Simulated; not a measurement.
**C₉H: geometry relaxation (part 1 of 3)**

C₉H (slab, 10 atoms in the cell), computed with DFT PBE+D3(BJ), scalar-relativistic, plane waves, PAW, no spin polarisation.

The structure derives from an entry of the Crystallography Open Database. The input holds or restrains some coordinates. It belongs to a series of runs on one base structure; here: CH put at a top C site.

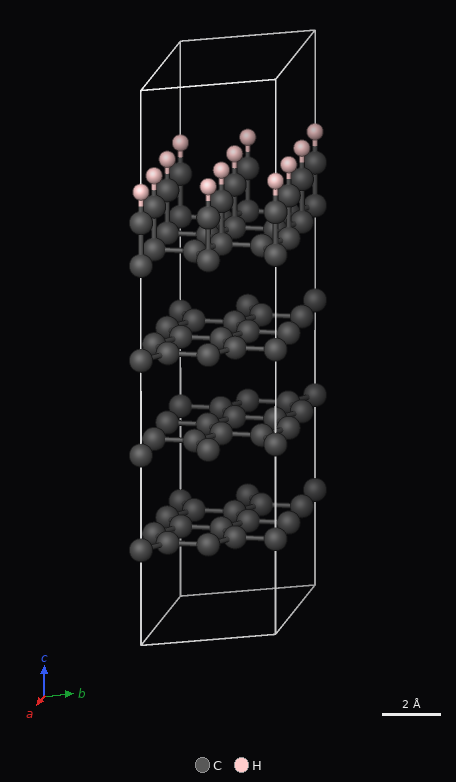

Fig. 1: The starting structure (ball-and-stick view of the 3 × 2 repeat of the cell, with the vacuum cut short, seen slightly off an axis). An atom can appear more than once, as a periodic image. Near neighbours in the periodic cell (some may lie outside the picture): C has 3 C at 1.42 Å; C has 4 C at 1.42 to 1.52 Å; C has 1 C at 1.52 Å and 1 H at 1.10 Å; H has 1 C at 1.10 Å.

Input
```yaml
crystal:
  lattice:
    - [2.4649796696, 0.0, 0.0]
    - [-1.2324898348, 2.1347350137, 0.0]
    - [0.0, 0.0, 30.2076501055]
  atoms:
    - { symbol: C, position: [0.0, 0.0, 0.2813856823] }
    - { symbol: C, position: [0.6666666667, 0.3333333333, 0.2813856745] }
    - { symbol: C, position: [0.0, 0.0, 0.3929208932] }
    - { symbol: C, position: [0.3333333333, 0.6666666667, 0.3929208853] }
    - { symbol: C, position: [0.0, 0.0, 0.504456104] }
    - { symbol: C, position: [0.6666666667, 0.3333333333, 0.5044560961] }
    - { symbol: C, position: [0.0, 0.0, 0.6159913148] }
    - { symbol: C, position: [0.3333333333, 0.6666666667, 0.615991307] }
    - { symbol: C, position: [0.0, 0.0, 0.6663096943] }
    - { symbol: H, position: [0.0, 0.0, 0.702724311] }
basis:
  ecutwfc: 420
kpoints:
  mp_grid: { grid: [12, 12, 1] }
hamiltonian:
  xc: pbe
  dispersion: d3bj
scf:
  occupations: { method: gaussian, width: 0.1 }
output:
  forces: true
  eigenvalues: true
  write_density: true
  write_potential: true
  elf: true
  volumetric_format: npy
relax:
  adjacent_minimum: "off"
  f_tol: 0.03
  max_steps: 70
  constraints: [{ sites: [0, 1, 2, 3] }]
efield:
  axis: 3
  dipole_correction: true
  ramp_width: 0.04
```

Run on 2 threads of AMD EPYC (Zen 3), 32 GiB of memory available, shared host.

Launched with:
```bash
dft run input.yaml --threads 2 --pin off --max-ram 5120MiB --backend cpu --events-out ev --progress --plain --runs-dir out
```

The program's output
```
Engine: dft, x86_64-unknown-linux-gnu
Pseudopotentials: kind: paw
Pseudopotential: C, paw, valence charge 4, recommended cutoff 420 eV (normal), C.paw
Pseudopotential: H, paw, valence charge 1, recommended cutoff 420 eV (normal), H.paw
Functional definition: PBE
  parameter kappa = 0.804
  parameter beta = 0.06672455060314922
  exchange = pbe_x(kappa = kappa, mu = beta*pi^2/3)
  correlation = pbe_c(beta = beta)
Crystal: 10 atoms, lattice volume = 158.955 Å³
Basis set: ecut = 420 eV, 2999 PW (Γ), exchange–correlation on 36×36×432 points (8 copies of the dense FFT grid, shifted against one another)
Bands: 29, of which v1, the nominal top of the filled ones, is band 19 counted from 1 (18 counted from 0)
Symmetry: 6 space group operations
Space group: P3m1 (ITA 156), of the structure as read, at distance tolerance 5.4e-5 Å
k-points: 19 of 144 (time reversal used)
Non-local potential: C, projectors of the file, l = 0: 2, l = 1: 2, l = 2: 1
Non-local potential: H, projectors of the file, l = 0: 2, l = 1: 1
PAW form: soft (Blöchl's): semilocal exchange-correlation on the pseudo side does not see the compensation charge
PAW one-centre angular grid: C, 110 points (default); XC on 64 Gauss nodes
PAW one-centre angular grid: H, 110 points (default); XC on 64 Gauss nodes
Initial density: superposition of atomic densities (neutral atoms: chi_scale 0, normalization atom), corrected by the library's trained network
Initial wavefunctions: pseudopotential atomic-orbital guess
Functional: x = pbe(κ = 0.804, μ = 0.2195149727645171), c = pbe(β = 0.06672455060314922)
SCF iter   1: F=—  HF=-2269.299239 eV  |F-HF|=—  |Δ(HF+E_count)|=         —  Δρ=7.55e-3  dr2=5.28e-1  ethr=1.77e-3  p=0.035 e·Å  D=3.97e-2 V/Å  ΔV_dip=-1.20 eV  dr2_dipole=2.22e-1  V_vac-E_F(+/−)=2.55/3.75 eV  ⟨swp⟩=8.0  Hψ=3205  notcnv=0  defer=12
efield: sawtooth ramp at fractional position 0.9721 (placed from the atoms, in the widest stretch of the axis that holds none; the zero of the levels goes with the place), width 0.0400; the density the first Hamiltonian is built on has a dipole p = 0.035 e·Å; the dipole correction subtracts the counter field D = 3.97e-2 V/Å, which shifts the + side's vacuum level by -1.20 eV against the − side's; the planar-averaged density in the ramp window peaks in size at 1.4e-5 e/Å³
preconditioner: auto → LDOS  [metal: Δε(μ)=0.096 eV  Ē_g=14.890 eV  σ=0.100 eV  W_gap=0.50  n_scr=20 (ndim 8)  ℏωp=17.9 eV  f_vac=0.487  D(μ)=1.06/eV (n_scr^D=10)  β→1.0]
SCF iter   2: F=—  HF=-2278.925570 eV  |F-HF|=—  |Δ(HF+E_count)|=    9.63e0  Δρ=1.07e-1  dr2=8.49e2  ethr=1.43e-3  p=0.281 e·Å  D=3.20e-1 V/Å  ΔV_dip=-9.66 eV  dr2_dipole=5.65e2  V_vac-E_F(+/−)=0.74/10.40 eV  ⟨swp⟩=4.8  Hψ=1214  notcnv=0  defer=70  recentre
SCF iter   3: F=—  HF=-2269.292785 eV  |F-HF|=—  |Δ(HF+E_count)|=    9.63e0  Δρ=6.26e-3  dr2=4.57e-1  ethr=1.43e-3  p=0.035 e·Å  D=3.94e-2 V/Å  ΔV_dip=-1.19 eV  dr2_dipole=2.01e-1  V_vac-E_F(+/−)=2.57/3.76 eV  ⟨swp⟩=3.2  Hψ=1103  notcnv=0  defer=60
SCF iter   4: F=—  HF=-2269.285088 eV  |F-HF|=—  |Δ(HF+E_count)|=   7.70e-3  Δρ=5.02e-3  dr2=3.85e-1  ethr=1.23e-3  p=0.028 e·Å  D=3.23e-2 V/Å  ΔV_dip=-0.98 eV  dr2_dipole=1.92e-1  V_vac-E_F(+/−)=2.68/3.65 eV  ⟨swp⟩=1.2  Hψ=709  notcnv=0  defer=61
SCF iter   5: F=—  HF=-2269.272566 eV  |F-HF|=—  |Δ(HF+E_count)|=   1.25e-2  Δρ=2.16e-3  dr2=1.23e-1  ethr=1.04e-3  p=0.021 e·Å  D=2.38e-2 V/Å  ΔV_dip=-0.72 eV  dr2_dipole=7.03e-2  V_vac-E_F(+/−)=2.93/3.65 eV  ⟨swp⟩=1.8  Hψ=739  notcnv=0  defer=69
SCF iter   6: F=—  HF=-2269.265600 eV  |F-HF|=—  |Δ(HF+E_count)|=   6.97e-3  Δρ=1.51e-3  dr2=9.32e-2  ethr=3.34e-4  p=0.026 e·Å  D=3.01e-2 V/Å  ΔV_dip=-0.91 eV  dr2_dipole=5.12e-2  V_vac-E_F(+/−)=2.99/3.90 eV  ⟨swp⟩=1.5  Hψ=548  notcnv=0  defer=72
SCF iter   7: F=—  HF=-2269.260094 eV  |F-HF|=—  |Δ(HF+E_count)|=   5.51e-3  Δρ=1.11e-3  dr2=6.26e-2  ethr=2.52e-4  p=0.027 e·Å  D=3.04e-2 V/Å  ΔV_dip=-0.92 eV  dr2_dipole=3.86e-2  V_vac-E_F(+/−)=3.18/4.10 eV  ⟨swp⟩=1.6  Hψ=707  notcnv=0  defer=70
SCF iter   8: F=—  HF=-2269.257471 eV  |F-HF|=—  |Δ(HF+E_count)|=   2.62e-3  Δρ=8.12e-4  dr2=2.30e-2  ethr=1.69e-4  p=0.029 e·Å  D=3.31e-2 V/Å  ΔV_dip=-1.00 eV  dr2_dipole=1.34e-2  V_vac-E_F(+/−)=3.24/4.24 eV  ⟨swp⟩=1.5  Hψ=545  notcnv=0  defer=68
SCF iter   9: F=—  HF=-2269.256924 eV  |F-HF|=—  |Δ(HF+E_count)|=   5.47e-4  Δρ=5.06e-4  dr2=8.89e-3  ethr=6.21e-5  p=0.029 e·Å  D=3.30e-2 V/Å  ΔV_dip=-1.00 eV  dr2_dipole=5.67e-3  V_vac-E_F(+/−)=3.25/4.24 eV  ⟨swp⟩=1.0  Hψ=468  notcnv=0  defer=68
SCF iter  10: F=—  HF=-2269.257934 eV  |F-HF|=—  |Δ(HF+E_count)|=   1.01e-3  Δρ=7.85e-4  dr2=2.57e-2  ethr=2.40e-5  p=0.034 e·Å  D=3.89e-2 V/Å  ΔV_dip=-1.18 eV  dr2_dipole=1.77e-2  V_vac-E_F(+/−)=3.24/4.42 eV  ⟨swp⟩=1.8  Hψ=560  notcnv=0  defer=68
SCF iter  11: F=—  HF=-2269.256696 eV  |F-HF|=—  |Δ(HF+E_count)|=   1.24e-3  Δρ=2.23e-4  dr2=1.40e-3  ethr=2.40e-5  p=0.030 e·Å  D=3.47e-2 V/Å  ΔV_dip=-1.05 eV  dr2_dipole=6.16e-4  V_vac-E_F(+/−)=3.23/4.28 eV  ⟨swp⟩=1.4  Hψ=704  notcnv=0  defer=65
SCF iter  12: F=—  HF=-2269.256658 eV  |F-HF|=—  |Δ(HF+E_count)|=   3.82e-5  Δρ=1.39e-4  dr2=2.52e-4  ethr=3.78e-6  p=0.031 e·Å  D=3.48e-2 V/Å  ΔV_dip=-1.05 eV  dr2_dipole=1.02e-4  V_vac-E_F(+/−)=3.24/4.29 eV  ⟨swp⟩=1.2  Hψ=500  notcnv=0  defer=65
SCF iter  13: F=—  HF=-2269.256643 eV  |F-HF|=—  |Δ(HF+E_count)|=   1.45e-5  Δρ=3.73e-5  dr2=3.56e-5  ethr=6.81e-7  p=0.031 e·Å  D=3.48e-2 V/Å  ΔV_dip=-1.05 eV  dr2_dipole=2.62e-5  V_vac-E_F(+/−)=3.24/4.30 eV  ⟨swp⟩=1.4  Hψ=503  notcnv=0  defer=65
SCF iter  14: F=-2269.256628 eV  HF=-2269.256641 eV  |F-HF|=1.28e-5  |Δ(HF+E_count)|=   2.29e-6  Δρ=2.56e-5  dr2=7.70e-6  ethr=6.08e-8  p=0.030 e·Å  D=3.46e-2 V/Å  ΔV_dip=-1.05 eV  dr2_dipole=5.91e-6  V_vac-E_F(+/−)=3.25/4.29 eV  ⟨swp⟩=23.5  Hψ=5413  notcnv=0
WARN: dispersion: an atom stands within reach of a switch of its C6 between two reference coordination numbers of its element: through that C6 alone, e_disp changes by 0.025 eV or more while the distances to its neighbours run over a stretch of 0.05 Å that contains this geometry (sites counted from 0 in the run's list of atoms or, in a supercell that it derives, in that cell's: here a list of 10) — site 8 (C): coordination number 3.367 (about 3.02 to 3.71 with every neighbour 0.05 Å farther or nearer), switch near 3.492 between the references 2.999 (weight 0.73) and 3.984 (weight 0.27), e_disp changing by some 0.03 eV. This is how the published method behaves, and the energy and the forces stay consistent. Where you compare this geometry's total energy with another's, compare their components.e_disp too, and, where the geometries are yours to choose, keep both on one side of the switch, which a site's coordination number tells: a relaxation that ends in reach of it can search the other side under relax.adjacent_minimum: search, except where no move that the cell, the constraints and the symmetry allow carries the atom there
SCF 1 converged in 14 iterations: F = -2269.256628 eV  dr2 = 7.70e-6
  greatest PAW one-centre occupation: 0.683 electrons in one spin orbital (limit 2), on the C atom at site 8 (counted from 0), in its partial waves of l = 0
relax step   1: F+E_penalty+E_count = -2269.25662829 eV  Δ(F+E_penalty+E_count) = +0.000e0 eV  max|allowed force component| = 4.070e0 eV/Å  Δτ_max = 0.0000 Å  (14 SCF iters, dr2 threshold 2.25e-5 eV, accepted)
Initial density: handed on by an earlier stage of this run
Initial wavefunctions: those handed on with the density
SCF iter   1: F=—  HF=-2270.003598 eV  |F-HF|=—  |Δ(HF+E_count)|=         —  Δρ=2.63e-2  dr2=1.73e0  ethr=3.10e-3  p=0.030 e·Å  D=3.46e-2 V/Å  ΔV_dip=-1.05 eV  dr2_dipole=6.08e-2  V_vac-E_F(+/−)=3.68/4.72 eV  ⟨swp⟩=4.3  Hψ=2222  notcnv=0  defer=41
efield: sawtooth ramp at fractional position 0.9721 (handed on by an earlier solve), width 0.0400; the density the first Hamiltonian is built on has a dipole p = 0.030 e·Å; the dipole correction subtracts the counter field D = 3.46e-2 V/Å, which shifts the + side's vacuum level by -1.05 eV against the − side's; the planar-averaged density in the ramp window peaks in size at 2.4e-6 e/Å³
preconditioner: auto → LDOS  [metal: Δε(μ)=0.055 eV  Ē_g=14.794 eV  σ=0.100 eV  W_gap=0.30  n_scr=20 (ndim 8)  ℏωp=17.9 eV  f_vac=0.487  D(μ)=1.94/eV (n_scr^D=14)  β→1.0]
SCF iter   2: F=—  HF=-2271.715848 eV  |F-HF|=—  |Δ(HF+E_count)|=    1.71e0  Δρ=4.03e-2  dr2=1.13e2  ethr=3.10e-3  p=-0.105 e·Å  D=-1.20e-1 V/Å  ΔV_dip=3.61 eV  dr2_dipole=7.35e1  V_vac-E_F(+/−)=4.37/0.76 eV  ⟨swp⟩=4.2  Hψ=1150  notcnv=0  defer=74  recentre
SCF iter   3: F=—  HF=-2269.831149 eV  |F-HF|=—  |Δ(HF+E_count)|=    1.88e0  Δρ=1.88e-2  dr2=9.22e-1  ethr=3.10e-3  p=0.029 e·Å  D=3.25e-2 V/Å  ΔV_dip=-0.98 eV  dr2_dipole=6.14e-2  V_vac-E_F(+/−)=3.61/4.59 eV  ⟨swp⟩=2.7  Hψ=1092  notcnv=0  defer=76
SCF iter   4: F=—  HF=-2269.710886 eV  |F-HF|=—  |Δ(HF+E_count)|=   1.20e-1  Δρ=4.24e-3  dr2=6.64e-2  ethr=2.49e-3  p=0.019 e·Å  D=2.18e-2 V/Å  ΔV_dip=-0.66 eV  dr2_dipole=2.19e-2  V_vac-E_F(+/−)=3.48/4.14 eV  ⟨swp⟩=2.3  Hψ=936  notcnv=0  defer=84
SCF iter   5: F=—  HF=-2269.709569 eV  |F-HF|=—  |Δ(HF+E_count)|=   1.32e-3  Δρ=2.00e-3  dr2=2.12e-2  ethr=1.79e-4  p=0.019 e·Å  D=2.17e-2 V/Å  ΔV_dip=-0.66 eV  dr2_dipole=4.47e-3  V_vac-E_F(+/−)=3.43/4.09 eV  ⟨swp⟩=2.3  Hψ=721  notcnv=0  defer=81
SCF iter   6: F=—  HF=-2269.707690 eV  |F-HF|=—  |Δ(HF+E_count)|=   1.88e-3  Δρ=1.08e-3  dr2=2.75e-2  ethr=5.72e-5  p=0.022 e·Å  D=2.45e-2 V/Å  ΔV_dip=-0.74 eV  dr2_dipole=2.00e-2  V_vac-E_F(+/−)=3.43/4.17 eV  ⟨swp⟩=2.0  Hψ=611  notcnv=0  defer=81
SCF iter   7: F=—  HF=-2269.707119 eV  |F-HF|=—  |Δ(HF+E_count)|=   5.71e-4  Δρ=7.54e-4  dr2=2.11e-3  ethr=5.72e-5  p=0.025 e·Å  D=2.80e-2 V/Å  ΔV_dip=-0.84 eV  dr2_dipole=9.31e-4  V_vac-E_F(+/−)=3.41/4.26 eV  ⟨swp⟩=1.4  Hψ=674  notcnv=0  defer=81
SCF iter   8: F=—  HF=-2269.706961 eV  |F-HF|=—  |Δ(HF+E_count)|=   1.59e-4  Δρ=3.68e-4  dr2=8.74e-4  ethr=5.69e-6  p=0.026 e·Å  D=2.95e-2 V/Å  ΔV_dip=-0.89 eV  dr2_dipole=1.60e-4  V_vac-E_F(+/−)=3.40/4.29 eV  ⟨swp⟩=2.1  Hψ=623  notcnv=0  defer=81
SCF iter   9: F=—  HF=-2269.706951 eV  |F-HF|=—  |Δ(HF+E_count)|=   9.82e-6  Δρ=1.55e-4  dr2=2.74e-4  ethr=2.36e-6  p=0.026 e·Å  D=2.99e-2 V/Å  ΔV_dip=-0.90 eV  dr2_dipole=1.18e-4  V_vac-E_F(+/−)=3.40/4.30 eV  ⟨swp⟩=1.1  Hψ=479  notcnv=0  defer=82
SCF iter  10: F=-2269.706902 eV  HF=-2269.706947 eV  |F-HF|=4.56e-5  |Δ(HF+E_count)|=   3.69e-6  Δρ=9.44e-5  dr2=3.52e-5  ethr=2.70e-7  p=0.026 e·Å  D=2.95e-2 V/Å  ΔV_dip=-0.89 eV  dr2_dipole=1.82e-5  V_vac-E_F(+/−)=3.40/4.29 eV  ⟨swp⟩=22.7  Hψ=5856  notcnv=0
SCF 2 converged in 10 iterations: F = -2269.706902 eV  dr2 = 3.52e-5
  greatest PAW one-centre occupation: 0.685 electrons in one spin orbital (limit 2), on the C atom at site 8 (counted from 0), in its partial waves of l = 0
relax step   2: F+E_penalty+E_count = -2269.70690170 eV  Δ(F+E_penalty+E_count) = -4.503e-1 eV  max|allowed force component| = 3.670e0 eV/Å  Δτ_max = 0.1792 Å  (10 SCF iters, dr2 threshold 1.00e-4 eV, accepted)
[... from here on the SCF iterations and repeated set-up lines of each step are left out, up to the last step ...]
SCF 3 converged in 15 iterations: F = -2270.360830 eV  dr2 = 1.04e-5
relax step   3: F+E_penalty+E_count = -2270.36083035 eV  Δ(F+E_penalty+E_count) = -6.539e-1 eV  max|allowed force component| = 6.635e-1 eV/Å  Δτ_max = 0.2000 Å  (15 SCF iters, dr2 threshold 1.00e-4 eV, accepted)
SCF 4 converged in 9 iterations: F = -2270.419893 eV  dr2 = 1.58e-5
relax step   4: F+E_penalty+E_count = -2270.41989263 eV  Δ(F+E_penalty+E_count) = -5.906e-2 eV  max|allowed force component| = 5.814e-1 eV/Å  Δτ_max = 0.2000 Å  (9 SCF iters, dr2 threshold 2.75e-5 eV, accepted)
SCF 5 converged in 9 iterations: F = -2270.496763 eV  dr2 = 1.04e-5
relax step   5: F+E_penalty+E_count = -2270.49676251 eV  Δ(F+E_penalty+E_count) = -7.687e-2 eV  max|allowed force component| = 1.093e0 eV/Å  Δτ_max = 0.1971 Å  (9 SCF iters, dr2 threshold 2.11e-5 eV, accepted)
SCF 6 converged in 11 iterations: F = -2270.713275 eV  dr2 = 8.79e-6
```

Time and hardware: the PBE+D3(BJ) relaxation behind this (10 atoms in its input) took 57 s on 2 threads of AMD EPYC 7R43 (Zen 3). The machine was shared, and the program was a development build.
